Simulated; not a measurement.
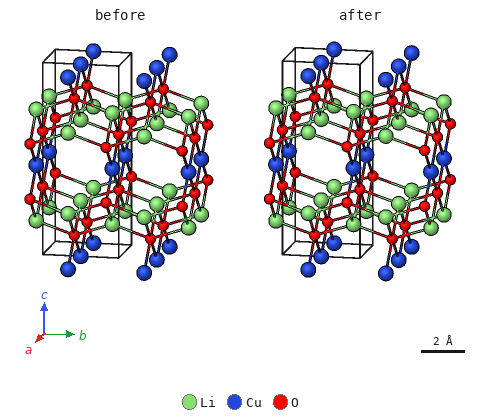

The structure of solid Li2CuO2 (set up in Immm) (coarse preliminary run) before (left) and after (right) a relaxation, at one scale.

Style: ball-and-stick. Shown: the conventional cell (2 times the calculation's cell), repeated 2 × 2 × 1 with one cell outlined, slightly off an axis. Lengths and directions refer to the drawn axes.

All numbers below come from an electronic-structure code, DFT PBE, scalar-relativistic, plane waves, PAW.

The input:
```yaml
crystal:
  lattice:
    - [-1.42903244, 1.82620144, 4.61573172]
    - [1.42903244, -1.82620144, 4.61573172]
    - [1.42903244, 1.82620144, -4.61573172]
  atoms:
    - { symbol: Li, position: [0.2103938, 0.71039379, 0.5] }
    - { symbol: Li, position: [0.78960621, 0.28960621, 0.5] }
    - { symbol: Cu, position: [0.5, 0.0, 0.5], spin: 1.0 }
    - { symbol: O, position: [0.64402342, 0.64402342, 0.0] }
    - { symbol: O, position: [0.35597658, 0.35597658, 0.0] }
basis:
  ecutwfc: 420
kpoints:
  mp_grid: { grid: [8, 8, 8] }
hamiltonian:
  xc: pbe
scf:
  occupations: { method: gaussian, width: 0.1 }
  lower_state_search: "off"
output:
  forces: true
  stress: true
  eigenvalues: true
  populations: true
magnetization:
  spin_polarized: true
relax:
  adjacent_minimum: "off"
  f_tol: 0.04
  max_steps: 70
  cell: { stress_tol: 0.4 }
```

Run as
```bash
dft run input.yaml --threads 1 --pin off --max-ram 2560MiB --backend cpu --events-out ev --progress --plain --runs-dir out
```

Summarise the run.

Answer. The largest moves relative to the cell, 0.014 Å, are those of Li1 and Li2. Li1 goes along −c. Largest moves by element: Li 0.014 Å, O 0.002 Å. Cu stays in place. The drawn cell changes as follows: a 2.858 → 2.902 Å (+1.5 %), b 3.652 → 3.718 Å (+1.8 %), c 9.231 → 9.315 Å (+0.9 %); the volume changes by +4.3 %. Among the contacts that change: Li1–Li2 2.431 → 2.480 Å, Li1–O5 1.962 → 1.995 Å, Li1–O4 1.926 → 1.954 Å, Cu3–O4 1.952 → 1.977 Å. The space group stays Immm (No. 71). Over 4 accepted moves (6 points after the start) the energy falls by 5.9 meV per atom. Largest force component: 0.15 eV/Å at the start, 0.019 eV/Å at the end. The pressure goes from 4.65 to 0.01 GPa. The SCF was repeated twice at an unchanged geometry on a basis and grid sized afresh for the cell, which shifted the energy by 1.6 meV per atom at most.

Cost: the PBE cell relaxation behind this (5 atoms in its input) took 38 s of wall time on one thread of AMD EPYC 9R45 (Zen 5), with a peak memory of 0.51 GiB. The host was shared, so the time is rough. The program was a development build.
